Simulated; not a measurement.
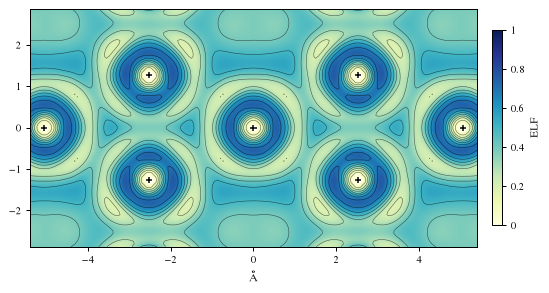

The ELF on a plane through atoms (crosses mark nuclei in the plane).

All numbers below come from DFT r2SCAN, scalar-relativistic, plane waves, PAW.

Candidates:
A. W, a = 5.05 Å, b = 5.05 Å, c = 5.05 Å, α = 90.00°, β = 90.00°, γ = 90.00°. Space group Pm-3n.
B. Y, a = 5.10 Å, b = 5.10 Å, c = 5.10 Å, α = 90.00°, β = 90.00°, γ = 90.00°. Space group Fm-3m; computed without spin polarisation.
C. TiNi, a = 2.99 Å, b = 2.99 Å, c = 2.99 Å, α = 90.00°, β = 90.00°, γ = 90.00°. Space group Pm-3m; the program warned that a starting moment wasn't kept; spin-polarised, but the moments vanished.

Which candidate gave the map?

Candidate A: W on the (010) plane of the conventional cell, which holds W. W–W (2.53 Å): the ELF is about 0.40 at the midpoint. W–W (2.82 Å): the ELF is about 0.40 at the midpoint.

Cost: 3 timed runs behind this needed 20 s to 2 min of wall time each, on 1 to 2 threads of various Arm Neoverse and Intel Xeon processors. The hosts were shared, so the times are rough. The program was a development build.
